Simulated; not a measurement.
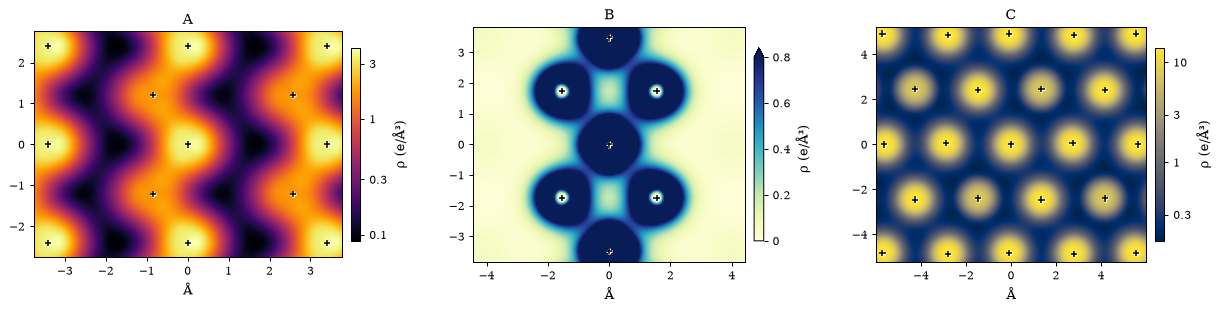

The valence pseudo-density of 3 systems, each on a plane through atoms (crosses mark nuclei in the plane).

All numbers below come from an electronic-structure code, Kohn-Sham DFT of a periodic cell, PBE, built-in PAW.

System 1: C3N4, the (11̄0) plane of the conventional cell. Space group P-43m; a structure from a database of computed crystals, not necessarily the ambient phase; computed pressure about 17 GPa in this cell.

System 2: ScPd3, the (111) plane of the conventional cell. Space group P1; changed on purpose from its base cell (atoms moved at random by about 0.05 A); not relaxed (largest force 0.5 eV/Å); computed pressure about 3 GPa in this cell.

```
Pd Sc
1.0
     3.98200    0.00000    0.00000
     0.00000    3.98200    0.00000
     0.00000    0.00000    3.98200
Pd Sc
3 1
Direct
  0.50284 0.50759 0.98929
  0.48585 0.00362 0.49096
  0.99869 0.50372 0.51389
  0.00363 0.00772 0.01040
```

System 3: OsCl4, the (100) plane of the conventional cell. Space group Cmmm; not relaxed (largest force 1.1 eV/Å); computed pressure about 7 GPa in this cell.

```
CELL_PARAMETERS angstrom
7.76714 0.00000 0.00000
0.00000 8.15603 0.00000
0.00000 0.00000 3.48733
ATOMIC_POSITIONS crystal
Os 0.00000 0.00000 0.00000
Os 0.50000 0.50000 0.00000
Cl 0.21480 0.50000 0.00000
Cl 0.71480 0.00000 0.00000
Cl 0.28520 0.00000 0.00000
Cl 0.78520 0.50000 0.00000
Cl 0.00000 0.81060 0.50000
Cl 0.50000 0.31060 0.50000
Cl 0.00000 0.18940 0.50000
Cl 0.50000 0.68940 0.50000
```

Match each panel to its system.

Panel A is system 1, C3N4: the plane holds N and C. C–N (1.47 Å): ρ is about 1.9 e/Å³ halfway. Panel B is system 3, OsCl4: the plane holds Os and Cl. Os–Cl (2.33 Å): ρ is about 0.67 e/Å³ halfway. Panel C is system 2, ScPd3: the plane holds Pd and Sc. Pd–Pd (2.74 Å): the density is about 0.32 e/Å³ at the midpoint.

Time and hardware: 3 timed runs behind this (PBE single point; inputs of 4 to 7 atoms) needed 1.2 to 23 s of wall time each, on 2 to 4 threads of Arm Neoverse V1. Launch command of the longest: `dft run input.yaml --threads 2 --pin off --max-ram 5120MiB --backend cpu --events-out ev --progress --plain --runs-dir out`. The hosts were shared with other jobs. The program was a development build.
